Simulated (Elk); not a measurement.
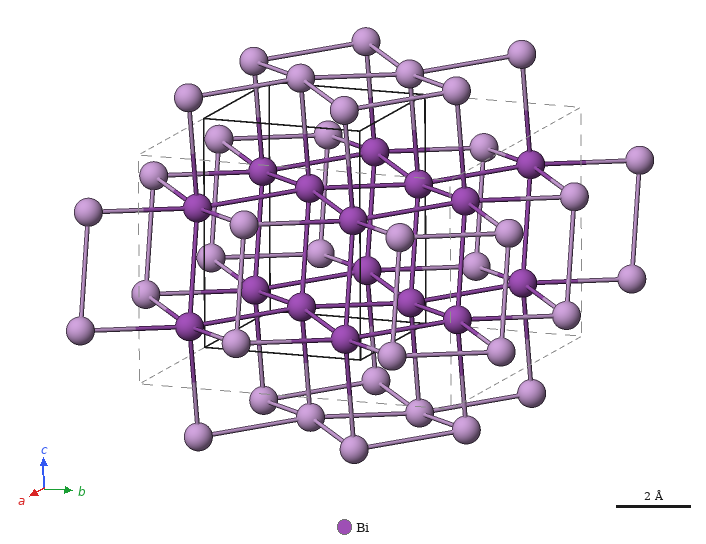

Shown here is a ball-and-stick view of the crystal, taken slightly off an axis. Solid lines give the conventional unit cell, repeated here 2×2×1 times. Periodic images bonded to atoms of the box are shown as well, in fainter colours. Cell: a = 4.657 Å, b = 4.659 Å, c = 6.456 Å, α = 88.86°, β = 89.38°, γ = 88.85°.

The element is bismuth. Symmetry: P-1 (No. 2), primitive triclinic lattice. The cell holds four atoms. The neighbours of Bi are six Bi in a distorted octahedral arrangement at about 3.2 to 3.4 Å. The bonds build a three-dimensional framework.

It goes back to a structure listed in the Materials Project. The cell was then strained or its atoms displaced on purpose. A calculation with Elk used it as input.

Timing: the Elk run behind this (4 atoms in its input) took 5 min of wall time on one thread of Arm Neoverse V1. Command: `OMP_NUM_THREADS=1 elk`. The host was shared with other jobs, which can slow a run.
